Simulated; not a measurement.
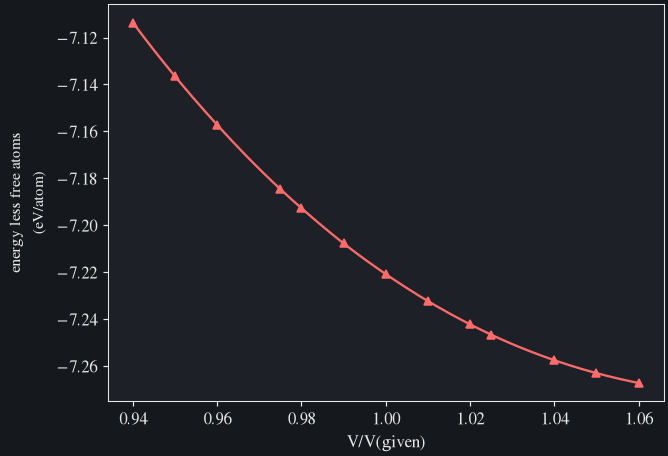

The plot gives the computed energy less free atoms against V/V(given).

How it was computed, with an electronic-structure code: periodic Kohn-Sham DFT of a crystal at fixed atoms, scaled to the stated factor times the given cell; pressure positive in compression, energy less spherical unpolarised free atoms. Level: PBE.

For which of these solids was it computed?
A. AlN, Fm-3m (No. 225), 7.7 Å³/atom
B. Se, P3_121 (No. 152), 27.3 Å³/atom
C. Ge, Fd-3m (No. 227), 22.6 Å³/atom

A, AlN: energy less free atoms from −7.2672 eV/atom to −7.1136 eV/atom. The others give: Se, energy less free atoms from −3.4947 eV/atom to −3.4556 eV/atom; Ge, energy less free atoms from −4.5075 eV/atom to −4.4414 eV/atom.

For AlN, limits of the calculation: the volumes run don't bracket the minimum of the energy, so any equilibrium value is extrapolated.

For Ge, limits of the calculation: small gap, it may come from the mesh.

For Se, limits of the calculation: the atomic fractions, and in a volume scan the shape, are frozen while scaling, which makes layered, chain and framework solids too stiff.

Time and hardware: 27 timed runs behind this (inputs of 2 to 3 atoms) took 2.4 to 87 s of wall time each (median 21 s), on one thread of various Arm Neoverse and Intel Xeon processors. The hosts were shared, so the times are rough. The program was a development build.
